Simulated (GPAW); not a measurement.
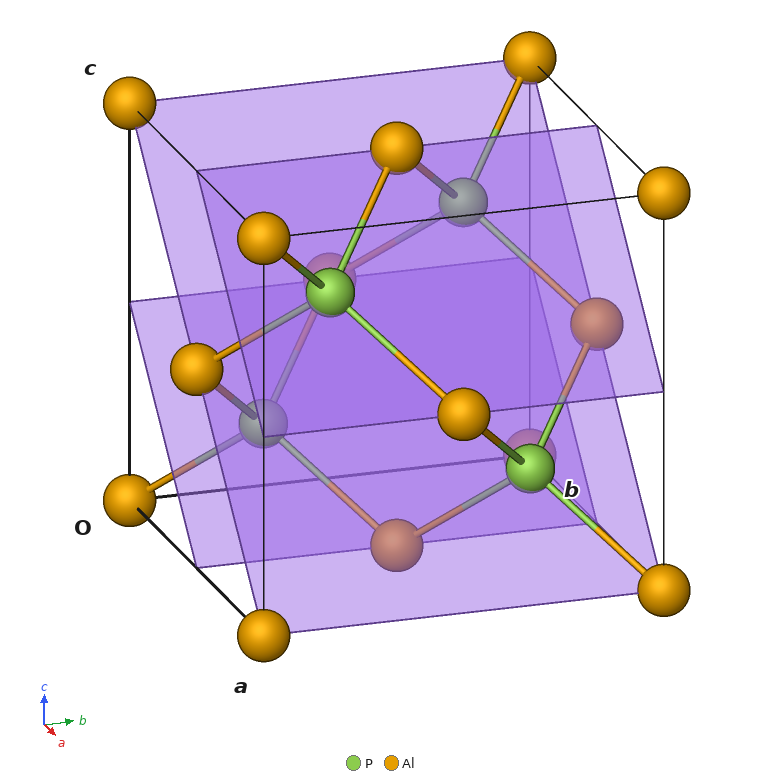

Every member of one family of equally spaced planes, hx + ky + lz = a whole number, that cuts the unit cell is shaded (one member passes through the origin O, touching the cell only at an edge or corner). Crystal: AlP, an entry of the Crystallography Open Database, as set up for an electronic-structure calculation. Geometry calculated from the standardised cell; symmetry tolerance 0.002 Å.

a = 5.451 Å, b = 5.451 Å, c = 5.451 Å, α = 90.00°, β = 90.00°, γ = 90.00°.

What are the Miller indices?

(2 0 2); the opposite sign names the same planes. The member next to the origin meets the axes a at 1/2, b never, c at 1/2.

What is the spacing?

d = 1.927 Å.

Which atoms of the cell lie in these planes (within 0.03 Å)?

all 4 P, all 4 Al.

The space group is F-43m (No. 216). How many reflections hkl are equivalent to this one (itself included), and does it occur?

12 reflections are equivalent in the Laue class m-3m. The space group allows the reflection.

Time and hardware: a run of the PBE single point behind this (2 atoms in its input) took 9.5 s of wall time on one thread of Intel Xeon Platinum 8559C (Emerald Rapids). The host was shared, so the time is rough.
